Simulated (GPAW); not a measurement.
In₂Te₃

```
CELL_PARAMETERS angstrom
4.47418 0.00000 0.00000
0.00000 13.41357 0.00000
0.00000 0.00000 6.44872
ATOMIC_POSITIONS crystal
Te 0.00000 0.34755 0.02343
Te 0.50000 0.84755 0.52343
Te 0.00000 0.00000 0.97318
Te 0.50000 0.50000 0.47318
Te 0.00000 0.65245 0.02343
Te 0.50000 0.15245 0.52343
In 0.00000 0.83869 0.24005
In 0.50000 0.33869 0.74005
In 0.00000 0.16131 0.24005
In 0.50000 0.66131 0.74005
```

Space group Imm2; a structure from a database of computed crystals, not necessarily the ambient phase; computed pressure about −2 GPa in this cell.

All numbers below come from Kohn-Sham DFT of a periodic cell, PBEsol, PAW data sets made by gpaw-setup for the functional (GPAW 26.7.0).

What will maps of the valence pseudo-density and electron localisation function show?

In–Te (2.89 Å): ρ at the midpoint is about 0.33 e/Å³; the ELF peaks at about 0.70 in the valence shell of Te, 1.3 Å from its nucleus, and is about 0.60 at the midpoint.

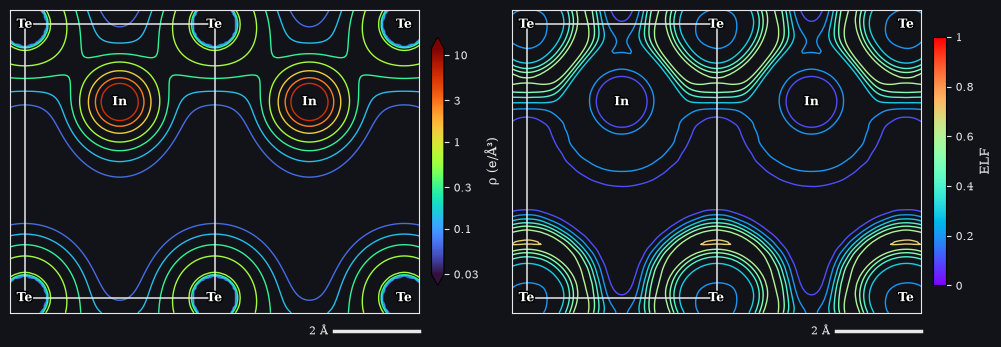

Computed valence pseudo-density and electron localisation function on the (010) plane of the conventional cell, in this order. 

Cost: the PBEsol single point behind this (5 atoms in its input) took 85 s of wall time on 4 MPI ranks of Intel Xeon 6975P-C (Granite Rapids). The host was shared with other jobs, which can slow a run.
